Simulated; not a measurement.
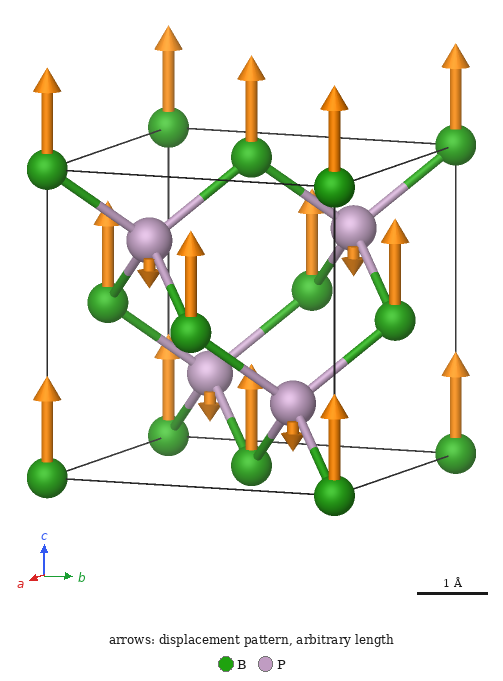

The lowest optical mode of solid BP relaxed at 4 GPa, space group F-43m (No. 216), at the zone centre. The orange arrows are the displacements of the atoms (eigenvector over the root of the mass), of arbitrary overall length and sign. Style: ball-and-stick. Shown: the conventional cell (4 times the calculation's cell), slightly off an axis. Lengths and directions refer to the drawn axes.

Method: DFT PBEsol, scalar-relativistic, plane waves, PAW. Settings: plane-wave cutoff 420 eV; k-point mesh 10 × 10 × 10; occupations fixed; target pressure 4 GPa; no spin polarisation.

Frequencies are those without the non-analytic (LO–TO) term.

Is the structure stable against all modes at this point?

Answer. Yes: this softest mode has a real frequency, and so have all others here. That speaks for this wave vector alone: the rest of the zone isn't judged here. This is the T₂ mode (triply degenerate; one member of the set is drawn) at 830 cm⁻¹, the only optical level, infrared- and Raman-active by symmetry. The B sublattice moves against the P sublattice, along c; the kinetic energy is shared as B 74 %, P 26 %. Its infrared intensity is 3.5 (D/Å)²/amu for the set. The value is the transverse one; the longitudinal partner lies at 837 cm⁻¹.

Run time: a run of the PBEsol phonon calculation behind this took 25 s of wall time on one thread of Intel Xeon Platinum 8488C (Sapphire Rapids), with a peak memory of 0.49 GiB. The command was `dft run input.yaml --threads 1 --pin off --max-ram 3072MiB --backend cpu --events-out ev --progress --plain --runs-dir out`. The host was shared, and the program was a development build.
